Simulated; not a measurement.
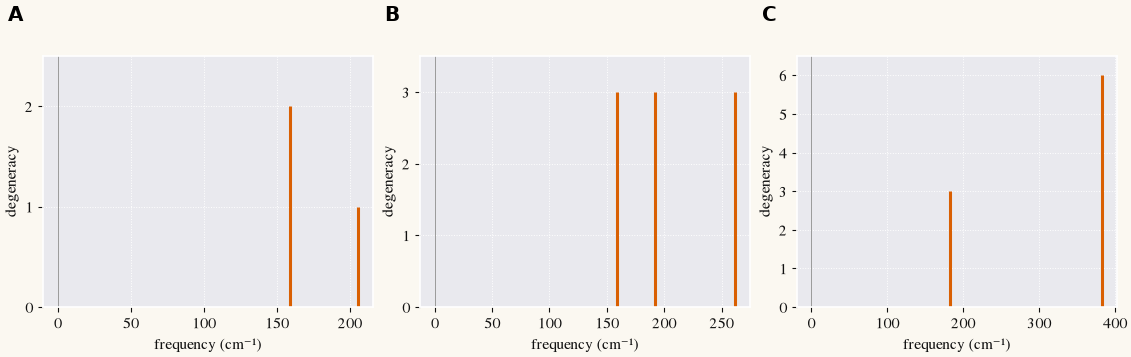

Each panel shows the zone-centre optical phonon frequencies (the three acoustic modes are left out) for one of these solids: Cu₃Pd, Pm-3m (No. 221), 12.0 Å³/atom; Li₃Au, Fm-3m (No. 225), 14.7 Å³/atom; ZnPt, P4/mmm (No. 123), 14.0 Å³/atom.

How it was computed, with an electronic-structure code: harmonic phonon frequencies at the zone centre with atoms at rest in the given cell, without the long-range term of polar modes, the three translations left out, imaginary frequencies are negative; plane waves with PAW datasets, Γ-centred k mesh. Level: PBEsol, no spin polarisation.

Question: Match the panels to the solids.

Answer: A is ZnPt (modes from 159.3 to 205.6 cm⁻¹); B is Cu₃Pd (modes from 158.7 to 261.7 cm⁻¹); C is Li₃Au (modes from 182.5 to 383.3 cm⁻¹).

For Cu₃Pd, limits of the calculation: metal sensitive to the k mesh.

For Li₃Au, limits of the calculation: metal sensitive to the k mesh.

For ZnPt, limits of the calculation: metal sensitive to the k mesh.

Cost: 3 timed runs behind this (PBEsol phonon) needed 67 s to 14 min of wall time each, on one thread of Arm Neoverse V1 or Arm Neoverse V2. The hosts were shared with other jobs. The program was a development build.
